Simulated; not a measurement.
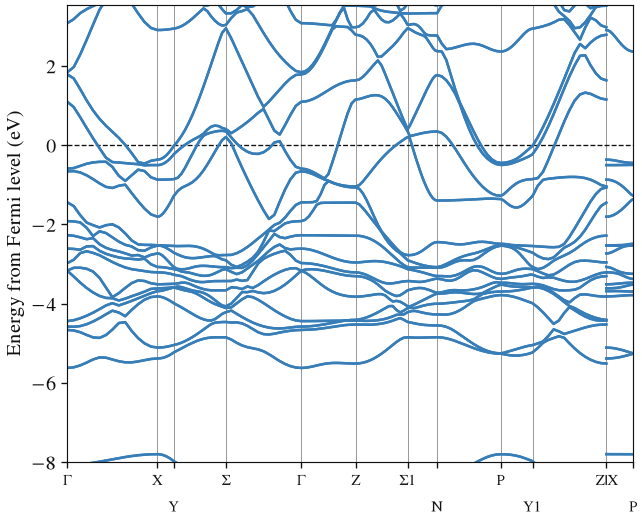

Band structure. Energies are counted from the Fermi level.

Q: Which system does the plot belong to?
A. CaPd₂Ge₂, space group I4/mmm (No. 139), 5 atoms in the primitive cell (a = 4.309 Å, c = 10.112 Å (tetragonal axes)); PBE+SOC
B. Sb, space group P2_1/m (No. 11), 2 atoms in the cell, strain shear xy of −0.04 (a = 3.36 Å, b = 3.41 Å, c = 5.47 Å, α = 90.00°, β = 90.00°, γ = 121.71°); PBEsol
C. AlB2-type ZrB₂, space group P6/mmm, 3 atoms in the cell (a = 3.170 Å, c = 3.533 Å (hexagonal axes)); PBE
D. wurtzite AlN, space group P6_3mc (No. 186), 4 atoms in the cell (a = 3.113 Å, c = 4.981 Å (hexagonal axes)); PBEsol

A: A. A metal: bands cross the Fermi level along this path. At P the nearest levels lie 0.45 eV below and 2.36 eV above the Fermi level. A body-centred tetragonal lattice: the path Γ–X–Y–Σ–Γ–Z–Σ1–N–P–Y1–Z|X–P runs through the special points of its Brillouin zone.

PBE, built-in PAW, spin-orbit coupling, no magnetisation, 7×7×7 k mesh, 420 eV cutoff, Fermi-Dirac smearing of 0.05 eV.

The k mesh is thin for a metal, so its Fermi level is uncertain. The cell is a database's computed one. Bands are joined in order of energy, so crossings between the computed points show as kinks or gaps. In reduced coordinates of the cell that was run, X is (0.5, −0.5, 0), Y is (0.5, −0.5, 0.091), Σ is (0.295, −0.295, 0.295), Z is (0.5, 0.5, −0.5), Σ1 is (0.705, 0.295, −0.295), N is (0.5, 0, 0), P is (0.75, −0.25, −0.25) and Y1 is (0.909, 0.091, −0.5).

Wall-clock times: PBE band structure (3 atoms), 1.8 s on 2 threads; PBEsol band structure (2 runs, 2 to 4 atoms), 19 to 30 s each on 1 to 2 threads; PBE band structure with spin-orbit coupling (5 atoms), 2.9 min on 2 threads. They ran on Arm Neoverse V1 or Arm Neoverse V2. Each time covers all that its run computed. The hosts were shared with other jobs. The program was a development build.
